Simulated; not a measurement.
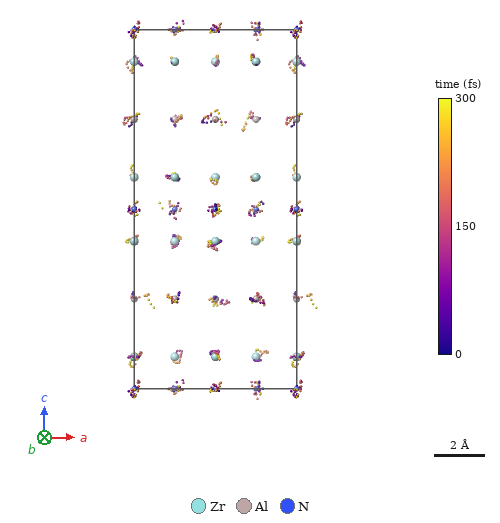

A Born-Oppenheimer molecular dynamics run of a 32-atom cell of Zr$_{2}$AlN (set up in P6_3/mmc), 300 fs long. The cell was cut from the crystal with space group P6_3/mmc. Dots mark each atom's position at evenly spaced times, coloured by time; spheres stand at the starting positions. Seen along the b axis in the simulation cell.

All numbers below come from DFT PBE-D3(BJ), scalar-relativistic, plane waves, PAW. Set-up: plane-wave cutoff 420 eV; k-point mesh 2 × 2 × 1; Fermi-Dirac smearing 0.17 eV; Langevin thermostat (NVT); set temperature 2000 K; time step 1 fs; friction 0.02 per fs.

**What do the traces tell about the motion?**

Root-mean-square distances from the starting positions over the second half, with the common drift of all atoms taken out: Al 0.46 Å, N 0.28 Å, Zr 0.27 Å. Against the typical shortest distance between atoms in the first frame, about 2.3 Å these are wide excursions, but the first-neighbour bonds of the start all hold: the network flexes, or its layers or units shift against each other, without breaking. The mean temperature in the second half is 2107 K (standard deviation 297 K). The potential energy still changes at the end, so equilibrium isn't shown. The potential energy in the second half lies on average 300 meV per atom above the first frame.

Limits of the set-up: the k-point mesh may be coarse for a cell with partly filled bands.

Time and hardware: the PBE-D3(BJ) dynamics run behind this (32 atoms in its input) took 14 min on 2 threads of AMD EPYC 9R45 (Zen 5), with a peak memory of 1.7 GiB. Launch command: `dft run input.yaml --threads 2 --pin off --max-ram 5120MiB --backend cpu --events-out ev --progress --plain --runs-dir out`. The host was shared with other jobs. The program was a development build.
